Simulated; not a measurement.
CrSe₂ (space group C2/m, No. 12): a calculation's input that goes back to an entry of the Crystallography Open Database (an earlier step may have relaxed or displaced it).

```cif
data_structure
_symmetry_space_group_name_H-M 'C2/m'
_symmetry_Int_Tables_number 12
_cell_length_a 6.1705
_cell_length_b 3.6053
_cell_length_c 11.4720
_cell_angle_alpha 90.000
_cell_angle_beta 95.218
_cell_angle_gamma 90.000
_cell_volume 254.15
loop_
_atom_site_label
_atom_site_type_symbol
_atom_site_symmetry_multiplicity
_atom_site_Wyckoff_symbol
_atom_site_fract_x
_atom_site_fract_y
_atom_site_fract_z
_atom_site_occupancy
Cr1 Cr 2 a 0.00000 0.00000 0.00000 1
Se1 Se 4 i 0.31420 0.00000 0.87600 1
```

Bonds are taken as Cr–Se below 2.8 Å. Simplification: prune 0- and 1-connected atoms, fold 2-connected ones into links.

What net does this leave?

The result is a binodal (3,6)-connected, two-periodic (layers) net: Se is a 3-connected node; Cr is a 6-connected node, in the ratio 2:1. It is the kgd net, known from the layers of CdI2 (1T type). The layers lie parallel to (001).

| node | links | point symbol | coordination sequence |
| --- | --- | --- | --- |
| Se | 3 | 4³ | 3 12 9 24 15 36 |
| Cr | 6 | 4⁶·6⁶·8³ | 6 6 18 12 30 18 |

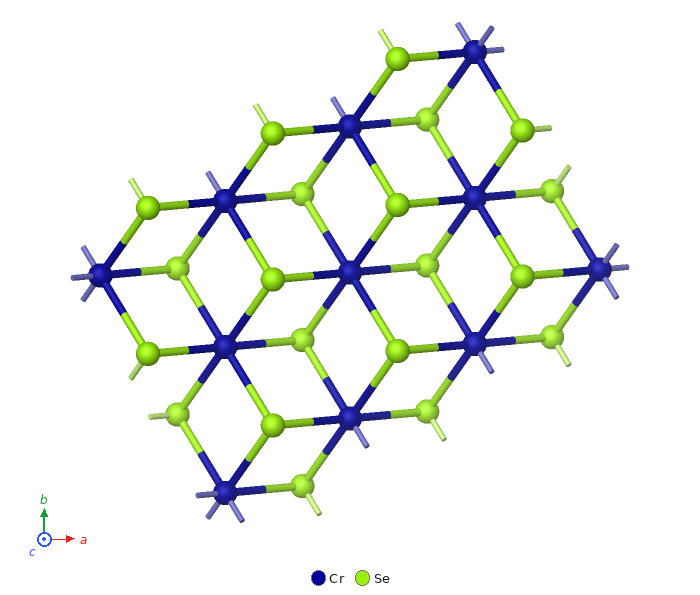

Nodes are coloured by element. One layer is drawn. Short stubs are edges that leave the cut-out.

Time and hardware: a run of the PBE+D3(BJ) cell relaxation behind this (3 atoms in its input) was stopped at its time limit after 15 min of wall time on one thread (processor not recorded). The program was a development build.
